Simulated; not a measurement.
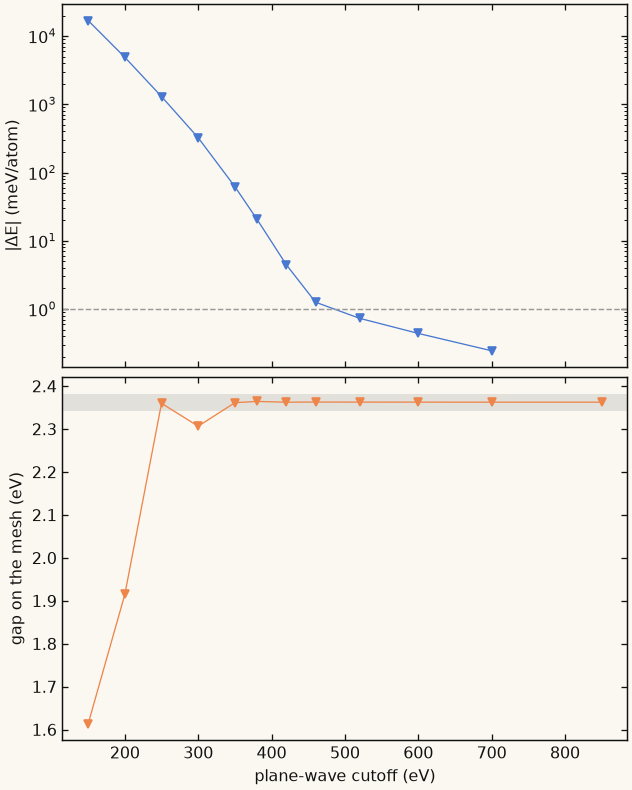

Convergence test: the plane-wave cutoff (density cutoff scaled with it) is varied and all else is held.
The run: BaTiO₃ (R3m, 5 atoms in the cell), by the program, DFT PBEsol, scalar-relativistic, plane waves, PAW; 6×6×6 k-mesh, Gaussian smearing of 0.02 eV.
ΔE is the free energy less its value at the largest setting, 850 eV.
Dashed lines or grey bands mark the tolerance: 1 meV/atom and 0.02 eV.
The atoms sit off their equilibrium sites.
Values: 150 eV, 200 eV, 250 eV, 300 eV, 350 eV, 380 eV, 420 eV, 460 eV, 520 eV, 600 eV, 700 eV and 850 eV.

### What is enough for the free energy to 1 meV/atom?

The free energy is within 1 meV/atom of the largest setting's value from 520 eV on. It is off by 17000 meV/atom at 150 eV, 62 meV/atom at 350 eV and 1.3 meV/atom at 460 eV (always above it). The smaller bases give higher energies, which fall towards the limit as the basis grows.

### How does the gap on the mesh behave (tolerance 0.02 eV)?

The gap on the mesh is within 0.02 eV of the largest setting's value from 350 eV on. The agreement at 250 eV is by chance. It is 1.61 eV at 150 eV, 2.36 eV at 250 eV, 2.31 eV at 300 eV and 2.36 eV at 850 eV.

Cost: 12 timed runs behind this (PBEsol single point; inputs of 5 atoms) needed 2.2 to 13 s of wall time each (median 5.6 s), on one thread of Arm Neoverse V1. Launch command: `dft run input.yaml --threads 1 --pin off --max-ram 2560MiB --backend cpu --events-out ev --progress --plain --runs-dir out`. The hosts were shared, and the program was a development build.
